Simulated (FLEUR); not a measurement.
## A series of single points on HfB2

System: HfB2 (P6/mmm, 3 atoms in the cell).
Method: Kohn-Sham DFT of a periodic cell, PBE, all-electron, no spin polarisation (FLEUR MaX-R8.1 (later development tree)).

The 7 runs differ only in the geometry, by an even scaling of the cell at fixed fractional positions. The structure derives from an entry of the Crystallography Open Database.

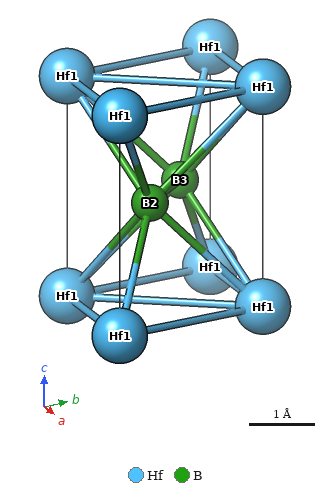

Figure 1. The structure of run 4 (ball-and-stick view of the cell of the calculation, seen slightly off an axis; atoms are numbered from 1 in the order of the input).

## Input of run 4
```
<?xml version="1.0" encoding="UTF-8" standalone="no"?>
<fleurInput fleurInputVersion="0.39">
   <comment>
      HfB2                                                                                                
   </comment>
   <calculationSetup>
      <cutoffs Kmax="4.55" Gmax="14.1" GmaxXC="14.1" numbands="0"/>
      <scfLoop itmax="60" minDistance="0.00001" maxIterBroyd="15" imix="Anderson" alpha="0.05" precondParam="0.0" spinf="2.0" sdNocoIR="T"/>
      <coreElectrons ctail="T" frcor="F" kcrel="0" coretail_lmax="0"/>
      <xcFunctional name="pbe" relativisticCorrections="F"/>
      <magnetism jspins="1"/>
      <soc l_soc="F" theta="0.0" phi="0.0" spav="F"/>
      <expertModes spex="0" secvar="F"/>
      <geometryOptimization l_f="T" forcealpha="1.0" forcemix="BFGS" epsdisp="0.0005" epsforce="0.0002"/>
      <ldaU l_linMix="F" mixParam="0.05" spinf="1.0"/>
   </calculationSetup>
   <cell>
      <bzIntegration valenceElectrons="32.0" mode="hist" fermiSmearingEnergy="0.00183747">
         <kPointListSelection listName="default-1"/>
         <!-- k-points included here -->
         <xi:include xmlns:xi="http://www.w3.org/2001/XInclude" href="kpts.xml"> </xi:include>
      </bzIntegration>
      <!-- symmetry operations included here -->
      <xi:include xmlns:xi="http://www.w3.org/2001/XInclude" href="sym.xml"> </xi:include>
      <bulkLattice scale="1.0">
         <bravaisMatrix>
            <row-1>    5.9337400312439996     0.0000000000000000     0.0000000000000000</row-1>
            <row-2>   -2.9668700156219998     5.1387696065418380     0.0000000000000000</row-2>
            <row-3>    0.0000000000000000     0.0000000000000000     6.5762469136079993</row-3>
         </bravaisMatrix>
      </bulkLattice>
   </cell>
   <atomSpecies>
      <species name="Hafnium (Hf)" element="Hf" atomicNumber="72">
         <mtSphere radius="2.66" gridPoints="879" logIncrement="0.015"/>
         <atomicCutoffs lmax="11" lnonsphr="8"/>
         <electronConfig flipSpins="F">
            <coreConfig>(1s1/2) (2s1/2) (2p1/2) (2p3/2) (3s1/2) (3p1/2) (3p3/2) (4s1/2) (3d3/2) (3d5/2) (4p1/2) (4p3/2) (4d3/2) (4d5/2)</coreConfig>
            <valenceConfig>(5s1/2) (5p1/2) (5p3/2) (6s1/2) (4f5/2) (4f7/2) (5d3/2) (5d5/2)</valenceConfig>
            <stateOccupation state="(5d3/2)" spinUp="0.400000" spinDown="0.400000"/>
            <stateOccupation state="(5d5/2)" spinUp="0.600000" spinDown="0.600000"/>
         </electronConfig>
         <energyParameters s="6" p="6" d="5" f="4"/>
         <lo type="SCLO" l="0" n="5" eDeriv="0"/>
         <lo type="SCLO" l="1" n="5" eDeriv="0"/>
         <lo type="SCLO" l="2" n="5" eDeriv="2"/>
         <lo type="SCLO" l="3" n="4" eDeriv="2"/>
      </species>
      <species name="Boron (B)" element="B" atomicNumber="5">
         <mtSphere radius="1.54" gridPoints="527" logIncrement="0.019"/>
         <atomicCutoffs lmax="8" lnonsphr="6"/>
         <electronConfig flipSpins="F">
            <coreConfig>(1s1/2)</coreConfig>
            <valenceConfig>(2s1/2) (2p1/2) (2p3/2)</valenceConfig>
            <stateOccupation state="(2p1/2)" spinUp="0.166667" spinDown="0.166667"/>
            <stateOccupation state="(2p3/2)" spinUp="0.333333" spinDown="0.333333"/>
         </electronConfig>
         <energyParameters s="2" p="2" d="3" f="4"/>
         <lo type="SCLO" l="0" n="2" eDeriv="2"/>
         <lo type="SCLO" l="1" n="2" eDeriv="2"/>
         <lo type="SCLO" l="2" n="3" eDeriv="2"/>
      </species>
   </atomSpecies>
   <atomGroups>
      <atomGroup species="Hafnium (Hf)">
         <relPos label="                   1">.0000000000 .0000000000 .0000000000</relPos>
         <force calculate="T" relaxXYZ="TTT"/>
      </atomGroup>
      <atomGroup species="Boron (B)">
         <relPos label="                   2">-1.000/3.000 1.000/3.000 1.000/2.000</relPos>
         <relPos label="                   3">1.000/3.000 -1.000/3.000 1.000/2.000</relPos>
         <force calculate="T" relaxXYZ="TTT"/>
      </atomGroup>
   </atomGroups>
   <output dos="F" band="F" slice="F">
      <checks vchk="F" cdinf="F"/>
      <bandDOS minEnergy="-.5*Htr" maxEnergy="0.5*Htr" sigma="0.015" storeEVData="T"/>
      <vacuumDOS vacdos="F" integ="F" star="F" nstars="0" locx1="0.0" locy1="0.0" locx2="0.0" locy2="0.0" nstm="0" tworkf="0.0"/>
      <unfoldingBand unfoldBand="F" supercellX="1" supercellY="1" supercellZ="1"/>
      <plotting iplot="0" polar="F">
         <plot TwoD="T" vec1="  1.0  0.0  0.0" vec2="  0.0  1.0  0.0" vec3="  0.0  0.0  1.0" zero="  0.0  0.0  0.0" file="plot"/>
      </plotting>
      <chargeDensitySlicing numkpt="0" minEigenval="0.0" maxEigenval="0.0" nnne="0" pallst="F"/>
      <specialOutput eonly="F"/>
      <moessbauerParams electricFieldGradient="T" isomerShift="T" coreHyperfine="T" valenceHyperfine="T"/>
      <magneticCircularDichroism mcd="F" energyLo="-10.0" energyUp="0.0"/>
   </output>
  <!-- We include the file relax.xml here to enable relaxations (see documentation) -->
  <xi:include xmlns:xi="http://www.w3.org/2001/XInclude" href="relax.xml"> <xi:fallback/> </xi:include>
</fleurInput>
```

Command:
```bash
inpgen -f crystal.txt -profile fastHighL; fleur_MPI
```

Run 5 has the same physical settings and fractional positions; its lattice vectors (Å) are:
```
   3.160795    0.000000    0.000000
  -1.580398    2.737329    0.000000
   0.000000    0.000000    3.503047
```

## Results, with one run withheld

```csv
run,volume per atom (Å³),"free energy per atom, from the lowest run given (meV)"
1,9.311,37.16
2,9.509,17.32
3,9.707,5.19
4,9.905,0.00
5,10.103,?
6,10.301,8.05
7,10.499,20.17
```

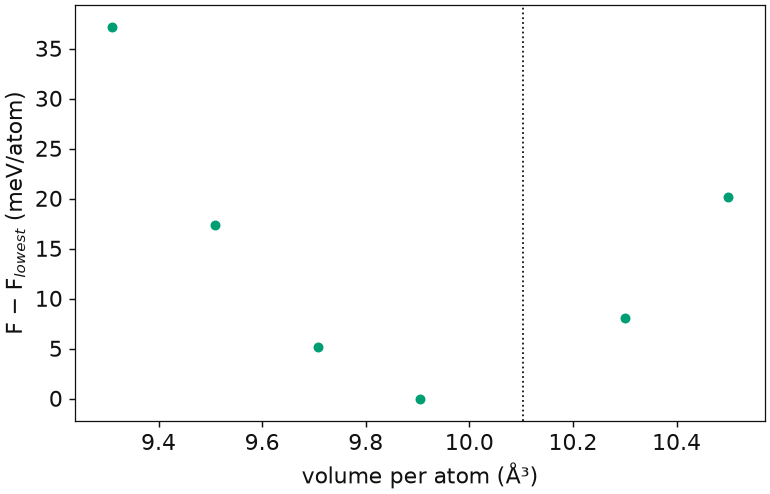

Figure 2. Free energy per atom of the runs given; the dotted line marks run 5.

Estimate the energy of run 5 from the others.

A cubic polynomial in V^(−2/3) (the Birch–Murnaghan form), fitted to the 6 runs given, misses them by at most 0.01 meV per atom. With x = V^(−2/3) − 0.21752 Å⁻², it reads F = 0.65155 + 1187 x + 3.7454e+05 x² − 1.3136e+05 x³ (meV per atom). At run 5 it gives 1.15 meV per atom, and the run itself gives 1.15. The fit has its minimum at 9.966 Å³ per atom, where V d²F/dV² gives 250 GPa. Cell shape and fractional positions are held, so this is the stiffness under even scaling; the relaxed bulk modulus wasn't computed.

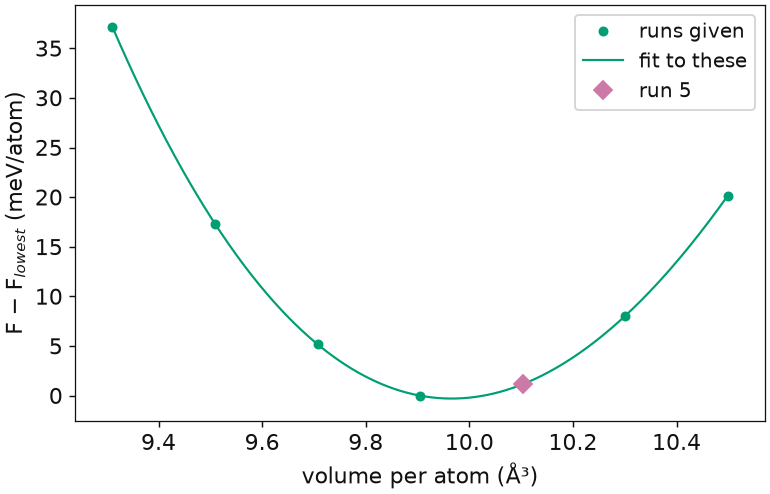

Figure 3. The fit and the withheld run.

## End of the output (run 5)
```
[...]

 Iteration:     8   Distance:       0.06067515 me/bohr^3
Nuclear radius smaller than smallest radial mesh point for atom type 2 -- skipping its core isomer shift
Nuclear radius smaller than smallest radial mesh point for atom type 2 -- skipping its isomer shift

 Iteration:     9   Distance:       0.02865650 me/bohr^3
Nuclear radius smaller than smallest radial mesh point for atom type 2 -- skipping its core isomer shift
Nuclear radius smaller than smallest radial mesh point for atom type 2 -- skipping its isomer shift

 Iteration:    10   Distance:       0.00779331 me/bohr^3
Nuclear radius smaller than smallest radial mesh point for atom type 2 -- skipping its core isomer shift
Nuclear radius smaller than smallest radial mesh point for atom type 2 -- skipping its isomer shift

 Iteration:    11   Distance:       0.00502856 me/bohr^3
Nuclear radius smaller than smallest radial mesh point for atom type 2 -- skipping its core isomer shift
Nuclear radius smaller than smallest radial mesh point for atom type 2 -- skipping its isomer shift

 Iteration:    12   Distance:       0.00145145 me/bohr^3
Nuclear radius smaller than smallest radial mesh point for atom type 2 -- skipping its core isomer shift
Nuclear radius smaller than smallest radial mesh point for atom type 2 -- skipping its isomer shift

 Iteration:    13   Distance:       0.00002513 me/bohr^3
Nuclear radius smaller than smallest radial mesh point for atom type 2 -- skipping its core isomer shift
Nuclear radius smaller than smallest radial mesh point for atom type 2 -- skipping its isomer shift

 Iteration:    14   Distance:       0.00002361 me/bohr^3
Nuclear radius smaller than smallest radial mesh point for atom type 2 -- skipping its core isomer shift
Nuclear radius smaller than smallest radial mesh point for atom type 2 -- skipping its isomer shift

 Iteration:    15   Distance:       0.00000118 me/bohr^3

 ********************************************************************
 Run finished successfully
 Stop message:
   all done
 ********************************************************************
```

Notes: Spin–orbit coupling is left out, which matters for Hf.

Wall times with 3 atoms in the input: PBE equation of state (6 runs), 45 to 55 s each; PBE single point, 88 s. They ran on one thread of Arm Neoverse V2. This isn't a like-for-like benchmark. The hosts were shared with other jobs.
